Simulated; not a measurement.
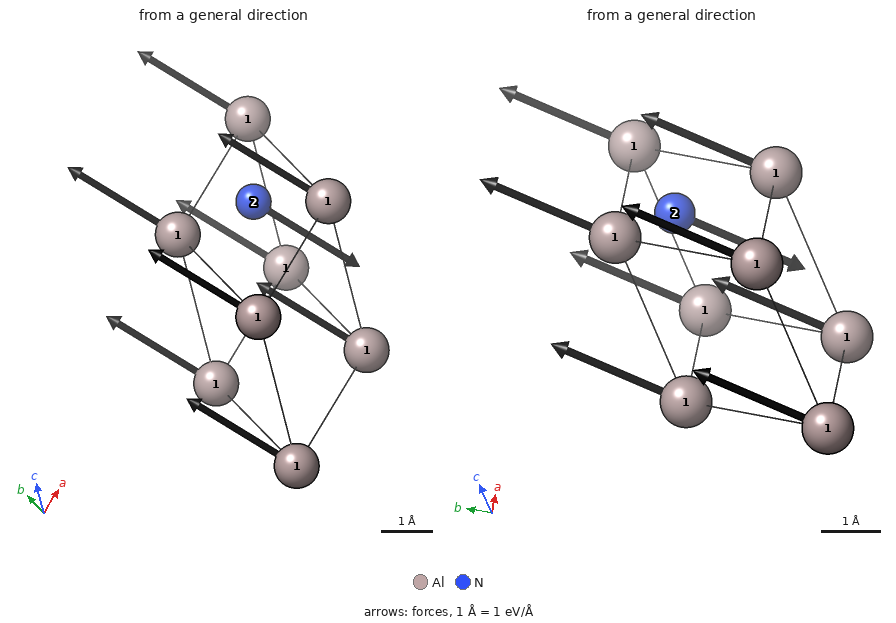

Drawn in the spheres-only manner and seen from two general directions. The wireframe shows the simulation cell. The arrows are the computed forces on the atoms.

System: AlN. Level of theory and settings: unnamed code, DFT PBEsol, scalar-relativistic, plane waves, PAW, a cutoff energy of 420 eV, k-mesh 10×10×10, Gaussian smearing of 0.02 eV, no spin polarisation.

Could this be the end point of a relaxation?

No. The atoms still feel forces of up to about 2.1 eV/Å, far above a usual threshold of 0.01 to 0.03 eV/Å.

Identify the atom with the maximum force.

Al1 and N2, about 2.1 eV/Å.

Origin of the cell: a structure listed in the Materials Project. The cell was then strained or its atoms displaced on purpose. It went into a calculation with the program.

Timing: the PBEsol single point behind this (2 atoms in its input) took 6 s on one thread (processor not recorded). The program was a development build.
